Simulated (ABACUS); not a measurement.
# Mo: band-structure run

- system: Mo (1 atom in the cell)
- method: Kohn-Sham DFT of a periodic cell, BLYP, PseudoDojo NC SR 0.4.1 PBE standard, no spin polarisation (ABACUS 3.10.1)

The structure derives from a Materials Project entry. It belongs to a series of runs on one base structure; here: bands on the converged density.

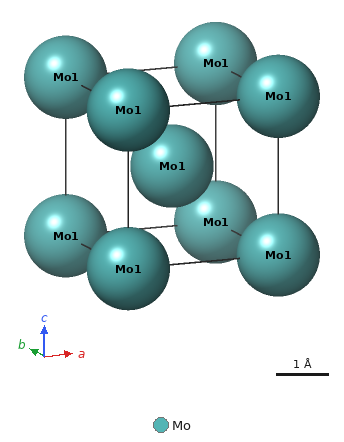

The structure as given in the input (spheres-only view of the cell 2 times as large as that of the calculation, set on its symmetry axes, seen slightly off an axis; atoms are numbered from 1 in the order of the input).

## Input file
```
INPUT_PARAMETERS
suffix              Mo
calculation         nscf
basis_type          lcao
pseudo_dir          ./
orbital_dir         ./
symmetry            -1
dft_functional      GGA_X_B88+GGA_C_LYP
ecutwfc             100.0
pseudo_rcut         10
nspin               1
nbands              17
ks_solver           genelpa
smearing_method     fd
smearing_sigma      0.00367493
scf_thr             1e-07
scf_nmax            100
mixing_type         broyden
mixing_beta         0.7
init_chg            file
out_band            1
```

## File STRU
```
ATOMIC_SPECIES
Mo 95.9500 Mo.upf

NUMERICAL_ORBITAL
Mo_confined-atom_7au_3s2p2d1f.orb

LATTICE_CONSTANT
1.8897261246

LATTICE_VECTORS
1.5838089719 1.5838089719 1.5838089719
-1.5838089719 1.5838089719 1.5838089719
-1.5838089719 -1.5838089719 1.5838089719

ATOMIC_POSITIONS
Direct

Mo
0.0
1
0.0000000000 0.0000000000 0.0000000000 1 1 1
```

## File KPT
```
K_POINTS
8
Line
0.00000000 0.00000000 0.00000000 10 // G
-0.50000000 -0.50000000 -0.50000000 10 // H
0.00000000 0.00000000 -0.50000000 10 // N
0.00000000 0.00000000 0.00000000 10 // G
-0.25000000 0.25000000 -0.25000000 10 // P
-0.50000000 -0.50000000 -0.50000000 1 // H
-0.25000000 0.25000000 -0.25000000 10 // P
0.00000000 0.00000000 -0.50000000 1 // N
```

Machine: 4 threads of AMD EPYC (Zen 4), 16 GiB of memory available, shared host.

Launched with:
```bash
OMP_NUM_THREADS=1 mpirun -np 4 abacus > log
```

## Log
```
ABACUS v3.10.1

               Atomic-orbital Based Ab-initio Computation at UStc

 ------------------------------------------------------------------------------------

 READING GENERAL INFORMATION
                           global_out_dir = OUT.Mo/
                           global_in_card = INPUT
                               pseudo_dir = ./
                              orbital_dir = ./
                                    DSIZE = 4
                                    GSIZE = 1

 READING UNITCELL INFORMATION
                                    ntype = 1
                  lattice constant (Bohr) = 1.88973
              lattice constant (Angstrom) = 1

 READING ATOM TYPE 1
                               atom label = Mo
                      L=0, number of zeta = 3
                      L=1, number of zeta = 2
                      L=2, number of zeta = 2
                      L=3, number of zeta = 1
             number of atom for this type = 1

                        TOTAL ATOM NUMBER = 1
DIRECT COORDINATES
    atom                   x                   y                   z     mag                  vx                  vy                  vz
taud_Mo1            0.0000000000        0.0000000000        0.0000000000  0.0000        0.0000000000        0.0000000000        0.0000000000

                          Volume (Bohr^3) = 107.242
                             Volume (A^3) = 15.8916

 Lattice vectors: (Cartesian coordinate: in unit of a_0)
             +1.58381            +1.58381            +1.58381
             -1.58381            +1.58381            +1.58381
             -1.58381            -1.58381            +1.58381
 Reciprocal vectors: (Cartesian coordinate: in unit of 2 pi/a_0)
            +0.315695                  -0           +0.315695
            -0.315695           +0.315695                  -0
                   +0           -0.315695           +0.315695
 The esolver type has been set to : ksdft_lcao

                PAO radial cut off (Bohr) = 10

 Read in pseudopotential file is Mo.upf
                     pseudopotential type = NC
          exchange-correlation functional = PBE
                 nonlocal core correction = 1
                        valence electrons = 14
                                     lmax = 2
                           number of zeta = 4
                     number of projectors = 6
                           L of projector = 0
                           L of projector = 0
                           L of projector = 1
                           L of projector = 1
                           L of projector = 2
                           L of projector = 2
 XC functional updated to : GGA_X_B88+GGA_C_LYP
          exchange-correlation functional = GGA_X_B88+GGA_C_LYP
     initial pseudo atomic orbital number = 10

 SETUP THE ELECTRONS NUMBER
            electron number of element Mo = 14
      total electron number of element Mo = 14
            AUTOSET number of electrons:  = 14
                           occupied bands = 7
                                   NLOCAL = 26
                                   NBANDS = 17
                                   NBANDS = 17
                                   NLOCAL = 26

%%%%%%%%%%%%%%%%%%%%%%%%%%%%%%%%%%%%%%%%%%%%%%%%%%%%%%%%%%%%%%%%%%%%%%%%%%%%%%%%%%%%%%%%%%%%%%%%%%%%%%%%%%
 Warning: the number of valence electrons in pseudopotential > 6 for Mo: [Kr] 4d5 5s1
 Pseudopotentials with additional electrons can yield (more) accurate outcomes, but may be less efficient.
 If you're confident that your chosen pseudopotential is appropriate, you can safely ignore this warning.
%%%%%%%%%%%%%%%%%%%%%%%%%%%%%%%%%%%%%%%%%%%%%%%%%%%%%%%%%%%%%%%%%%%%%%%%%%%%%%%%%%%%%%%%%%%%%%%%%%%%%%%%%%

 SETUP THE PLANE WAVE BASIS
 energy cutoff for charge/potential (unit:Ry) = 400
            fft grid for charge/potential = [ 36, 36, 36 ]
                        fft grid division = [ 3, 3, 3 ]
        big fft grid for charge/potential = [ 12, 12, 12 ]
                                     nbxx = 432
                                     nrxx = 11664

 SETUP PLANE WAVES FOR CHARGE/POTENTIAL
                    number of plane waves = 14579
                         number of sticks = 809

 PARALLEL PW FOR CHARGE/POTENTIAL
     PROC   COLUMNS(POT)             PW
        1            203           3646
        2            202           3645
        3            202           3644
        4            202           3644
 --------------- sum -------------------
        4            809          14579
                            number of |g| = 167
                                  max |g| = 36.078
                                  min |g| = 0

----------- Double Check Mixing Parameters Begin ------------
mixing_type: broyden
mixing_beta: 0.7
mixing_gg0: 1
mixing_gg0_min: 0.1
mixing_ndim: 8
----------- Double Check Mixing Parameters End ------------

 SETUP K-POINTS
                                    nspin = 1
                                   nkstot = 62
K-POINTS DIRECT COORDINATES
 KPOINTS    DIRECT_X    DIRECT_Y    DIRECT_Z  WEIGHT
       1  0.00000000  0.00000000  0.00000000  1.0000
       2 -0.05000000 -0.05000000 -0.05000000  1.0000
       3 -0.10000000 -0.10000000 -0.10000000  1.0000
       4 -0.15000000 -0.15000000 -0.15000000  1.0000
       5 -0.20000000 -0.20000000 -0.20000000  1.0000
       6 -0.25000000 -0.25000000 -0.25000000  1.0000
       7 -0.30000000 -0.30000000 -0.30000000  1.0000
       8 -0.35000000 -0.35000000 -0.35000000  1.0000
       9 -0.40000000 -0.40000000 -0.40000000  1.0000
      10 -0.45000000 -0.45000000 -0.45000000  1.0000
      11 -0.50000000 -0.50000000 -0.50000000  1.0000
      12 -0.45000000 -0.45000000 -0.50000000  1.0000
      13 -0.40000000 -0.40000000 -0.50000000  1.0000
      14 -0.35000000 -0.35000000 -0.50000000  1.0000
      15 -0.30000000 -0.30000000 -0.50000000  1.0000
      16 -0.25000000 -0.25000000 -0.50000000  1.0000
      17 -0.20000000 -0.20000000 -0.50000000  1.0000
      18 -0.15000000 -0.15000000 -0.50000000  1.0000
      19 -0.10000000 -0.10000000 -0.50000000  1.0000
      20 -0.05000000 -0.05000000 -0.50000000  1.0000
      21  0.00000000  0.00000000 -0.50000000  1.0000
      22  0.00000000  0.00000000 -0.45000000  1.0000
      23  0.00000000  0.00000000 -0.40000000  1.0000
      24  0.00000000  0.00000000 -0.35000000  1.0000
      25  0.00000000  0.00000000 -0.30000000  1.0000
      26  0.00000000  0.00000000 -0.25000000  1.0000
      27  0.00000000  0.00000000 -0.20000000  1.0000
      28  0.00000000  0.00000000 -0.15000000  1.0000
      29  0.00000000  0.00000000 -0.10000000  1.0000
      30  0.00000000  0.00000000 -0.05000000  1.0000
[... 32 further k points ...]

           k-point number in this process = 62
       minimum distributed K point number = 62

[... K-POINTS CARTESIAN COORDINATES: 62 rows ...]

[... K-POINTS DIRECT COORDINATES: 62 rows ...]

 SETUP PLANE WAVES FOR WAVE FUNCTIONS
     energy cutoff for wavefunc (unit:Ry) = 100
              fft grid for wave functions = [ 36, 36, 36 ]
                    number of plane waves = 2491
                         number of sticks = 249

 PARALLEL PW FOR WAVE FUNCTIONS
     PROC   COLUMNS(POT)             PW
        1             63            624
        2             62            622
        3             62            622
        4             62            623
 --------------- sum -------------------
        4            249           2491

 SET NONLOCAL PSEUDOPOTENTIAL PROJECTORS
 max number of nonlocal projetors among all species is 6

 -------------------------------------------
 NONSELF-CONSISTENT
 -------------------------------------------

 SETUP SEARCHING RADIUS FOR PROGRAM TO SEARCH ADJACENT ATOMS
                  longest orb rcut (Bohr) = 7
   longest nonlocal projector rcut (Bohr) = 1.5
                     search radius (Bohr) = 17
              searching radius is (Bohr)) = 17
         searching radius unit is (Bohr)) = 1.89
                         PeriodicBoundary = 1
                        Radius(unit:lat0) = 9
                                   glayer = [ 6, 6, 6 ]
                             glayer_minus = [ 5, 5, 5 ]

Find the coordinate range of the input atom(unit:lat0).
                                  min_tau = [ -23.8, -23.8, -23.8 ]
                                  max_tau = [ 23.8, 23.8, 23.8 ]
                                BoxNumber = [ 11, 11, 11 ]

 SETUP EXTENDED REAL SPACE GRID FOR GRID INTEGRATION
                          real space grid = [ 36, 36, 36 ]
                 big cell numbers in grid = [ 12, 12, 12 ]
             meshcell numbers in big cell = [ 3, 3, 3 ]
                        extended fft grid = [ 20, 20, 20 ]
                dimension of extened grid = [ 53, 53, 53 ]
                            UnitCellTotal = 125
              Atom number in sub-FFT-grid = 1
    Local orbitals number in sub-FFT-grid = 26
                                ParaV.nnr = 25181
                                 init_chg = file
 try to read charge from file
 Read in the charge density: OUT.Mo//Mo-CHARGE-DENSITY.restart

 LCAO ALGORITHM --------------- ION=   1  ELEC=   1--------------------------------
[... levels at 62 k points of this process ...]

 Density error is 0.00000000000
----------------------------------------------------------
     Energy           Rydberg                 eV
----------------------------------------------------------
 E_KohnSham     -140.3411418635      -1909.4391931698
 E_KS(sigma->0) -140.3409876180      -1909.4370945522
 E_Harris       -140.3411418635      -1909.4391931698
 E_band         -3.6758036599        -50.0118745036
 E_one_elec     -18.9516598677       -257.8505607590
 E_Hartree      18.1404086492        246.8129216783
 E_xc           -20.3685310416       -277.1280820555
 E_Ewald        -119.1610511124      -1621.2692747982
 E_entropy(-TS) -0.0003084910        -0.0041972352
 E_descf        0.0000000000         0.0000000000
 E_exx          0.0000000000         0.0000000000
 E_Fermi        1.6031385321         21.8118187195
----------------------------------------------------------

 charge density convergence is achieved
 final etot is -1909.4391932 eV
 EFERMI = 21.811818720 eV

 STATE ENERGY(eV) AND OCCUPATIONS    NSPIN == 1
 1/62 kpoint (Cartesian) = 0.0000 0.0000 0.0000 (461 pws)
       1       -39.8348      0.0322581
       2       -13.1375      0.0322581
       3       -13.1375      0.0322581
       4       -13.1375      0.0322581
       5        14.5311      0.0322581
       6        20.1156      0.0322581
       7        20.1156      0.0322581
       8        20.1156      0.0322581
       9        23.1401    9.36819e-14
      10        23.1401    9.36819e-14
      11        36.6131        0.00000
      12        36.6131        0.00000
      13        36.6131        0.00000
      14        51.0070        0.00000
      15        51.0070        0.00000
      16        51.0070        0.00000
      17        57.4917        0.00000

 2/62 kpoint (Cartesian) = 0.0000 0.0000 -0.031569 (451 pws)
       1       -39.8230      0.0322581
       2       -13.1850      0.0322581
       3       -13.1589      0.0322581
       4       -13.1589      0.0322581
       5        14.7496      0.0322581
       6        20.1045      0.0322581
       7        20.1045      0.0322581
       8        20.2099      0.0322581
       9        22.8619    2.44219e-11
      10        23.2334    1.44837e-14
      11        36.8387        0.00000
      12        36.9850        0.00000
      13        36.9850        0.00000
      14        47.8153        0.00000
      15        50.7855        0.00000
      16        50.7855        0.00000
      17        57.6867        0.00000

 3/62 kpoint (Cartesian) = 0.0000 0.0000 -0.063139 (452 pws)
       1       -39.7893      0.0322581
       2       -13.3148      0.0322581
       3       -13.2214      0.0322581
       4       -13.2214      0.0322581
       5        15.3741      0.0322581
       6        20.1010      0.0322581
       7        20.1010      0.0322581
       8        20.4897      0.0322581
       9        22.1184    7.00134e-05
      10        23.4922    8.17867e-17
      11        37.4244        0.00000
      12        38.0392        0.00000
      13        38.0392        0.00000
      14        43.6729        0.00000
      15        49.8744        0.00000
      16        49.8744        0.00000
      17        57.0569        0.00000

 4/62 kpoint (Cartesian) = 0.0000 0.0000 -0.094708 (457 pws)
       1       -39.7380      0.0322581
       2       -13.4940      0.0322581
       3       -13.3199      0.0322581
       4       -13.3199      0.0322581
       5        16.2875      0.0322581
       6        20.1782      0.0322581
       7        20.1782      0.0322581
       8        20.9450      0.0322581
       9        21.1059      0.0322580
      10        23.8643    4.80055e-20
      11        38.1910        0.00000
      12        39.5542        0.00000
      13        39.5542        0.00000
      14        40.2315        0.00000
      15        48.1089        0.00000
      16        48.1089        0.00000
      17        55.4062        0.00000

 5/62 kpoint (Cartesian) = 0.0000 0.0000 -0.12628 (451 pws)
       1       -39.6754      0.0322581
       2       -13.6824      0.0322581
       3       -13.4457      0.0322581
       4       -13.4457      0.0322581
       5        17.2543      0.0322581
       6        20.0091      0.0322581
       7        20.4155      0.0322581
       8        20.4155      0.0322581
       9        21.5566      0.0320635
      10        24.3022    7.53525e-24
      11        37.9811        0.00000
      12        39.0039        0.00000
      13        40.7939        0.00000
      14        40.7939        0.00000
      15        46.6161        0.00000
      16        46.6161        0.00000
      17        52.9707        0.00000

 6/62 kpoint (Cartesian) = 0.0000 0.0000 -0.15785 (449 pws)
       1       -39.6087      0.0322581
       2       -13.8447      0.0322581
       3       -13.5870      0.0322581
       4       -13.5870      0.0322581
       5        17.9328      0.0322581
       6        18.9562      0.0322581
       7        20.8699      0.0322581
       8        20.8699      0.0322581
       9        22.2918    2.18352e-06
      10        24.8349    1.78100e-28
      11        37.0761        0.00000
      12        39.7988        0.00000
      13        40.0795        0.00000
      14        40.0795        0.00000
      15        47.5130        0.00000
      16        47.5130        0.00000
      17        50.7796        0.00000

[... levels at 56 further k points ...]

 --------------------------------------------
 !FINAL_ETOT_IS -1909.439193169775 eV
 --------------------------------------------

 Output bands in file: OUT.Mo/BANDS_1.dat
```

## Results in brief

- outcome: converged
- space group (tolerance 0.01 Å): Im-3m (229)
- electrons treated: 14
- Fermi energy of the self-consistent step: 21.451 eV
- wall time: 0.7 s (CPU time 2.2 s)
- peak memory: 0.36 GiB

Points of doubt noted for this run: home made orbitals.
